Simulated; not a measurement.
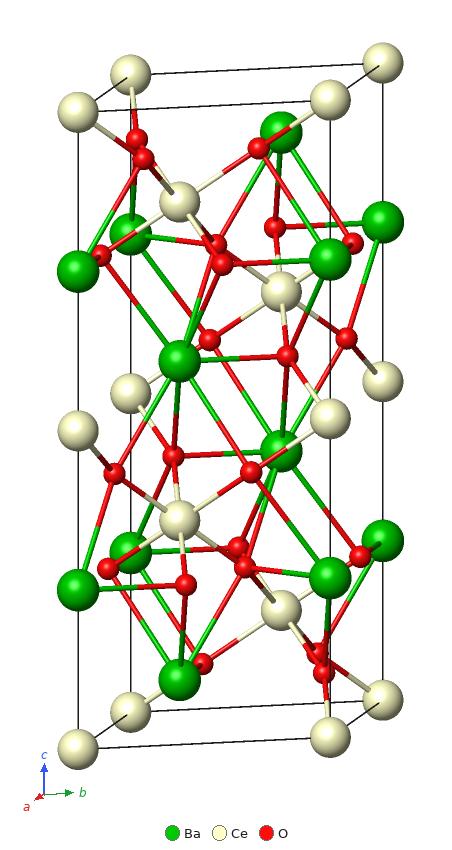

The figure gives a ball-and-stick picture of the atoms, viewed slightly off an axis. Atoms at the boundary of the conventional unit cell (the box) are drawn once for each face, edge or corner they touch.

BaCeO₃, space group R-3c (No. 167), a = 6.298 Å, b = 6.298 Å, c = 15.239 Å, α = 90.00°, β = 90.00°, γ = 120.00°. The cell started as a structure as deposited in the Crystallography Open Database. Earlier steps of the study may have refined or changed the cell and positions. A calculation with the program used it as input.

This one geometry was computed with an electronic-structure code (DFT, plane waves, PAW) at three levels of theory: PBEsol, LDA and r2SCAN.

### Which level gives the highest pressure at this volume, and what does that say about its equilibrium volume?

Highest: r2SCAN (-2.0 GPa), which points to the largest equilibrium volume. Lowest, with the smallest volume: LDA (-7.4 GPa). Levels within 0.5 GPa of each other can't be told apart.

### How does the band gap change with the level of theory?

LDA: a gap of 2.18 eV on the k-mesh; PBEsol: a gap of 2.21 eV on the k-mesh; r2SCAN: a gap of 2.49 eV on the k-mesh.

### Collect the results in a table.

| level | cutoff (eV) | k-mesh of the run's cell | gap (eV) | pressure (GPa) |
| --- | --- | --- | --- | --- |
| PBEsol | 420 | 6×6×6 | 2.21 | -4.4 |
| LDA | 420 | 6×6×6 | 2.18 | -7.4 |
| r2SCAN | 500 | 6×6×6 | 2.49 | -2.0 |

Gaps are taken on the k-mesh or band path of each run.

Wall times with 10 atoms in the input: LDA single point, 5.7 s; PBEsol single point, 6.1 s; r2SCAN single point, 27 s. They ran on 4 threads of Intel Xeon Platinum 8259CL (Skylake/Cascade Lake). Launch command: `dft run input.yaml --threads 4 --pin off --max-ram 8192MiB --backend cpu --events-out ev --progress --plain --runs-dir out`. This isn't a like-for-like benchmark. The hosts were shared with other jobs. The program was a development build.
